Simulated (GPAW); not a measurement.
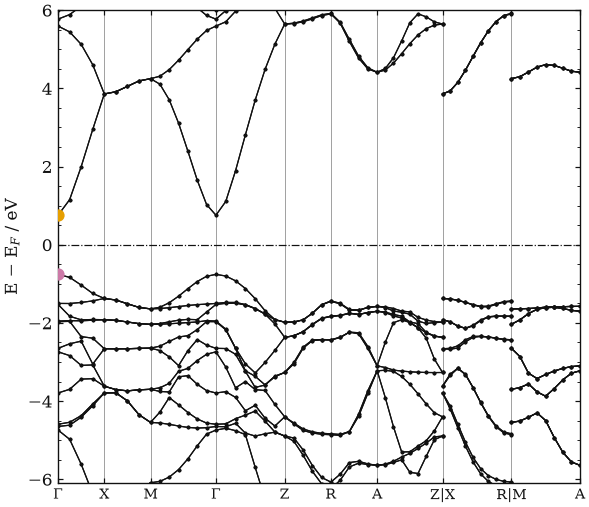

Band structure of rutile-type SnO$_{2}$, space group P4_2/mnm, 6 atoms in the cell (a = 4.738 Å, c = 3.187 Å (tetragonal axes)). GPAW 26.7.0; BEEF-vdW, GPAW PAW data sets (gpaw-data 1.2.1), spin-orbit coupling, no magnetisation, 4×4×5 k mesh, 800 eV cutoff. Energies are counted from the Fermi level.

The bands leave a gap. The gap along this path is 1.51 eV and direct: both edges lie at Γ. The top valence band spans 1.2 eV and the lowest conduction band 5.1 eV. The direct gaps are 5.89 eV at M, 5.99 eV at A and 5.23 eV at X.

The k mesh is coarse. Spin-orbit coupling was added after a scalar SCF, so levels and gaps hold it while energy, forces, pressure and moments don't. This program's spin-orbit splittings come out too wide for heavy elements. The PAW data sets were made with another functional. LDA, GGA and most meta-GGA functionals understate gaps.

Timing: the BEEF-vdW band structure behind this (6 atoms in its input) took 3.3 min of wall time on one thread of Arm Neoverse V1. The host was shared with other jobs, which can slow a run.
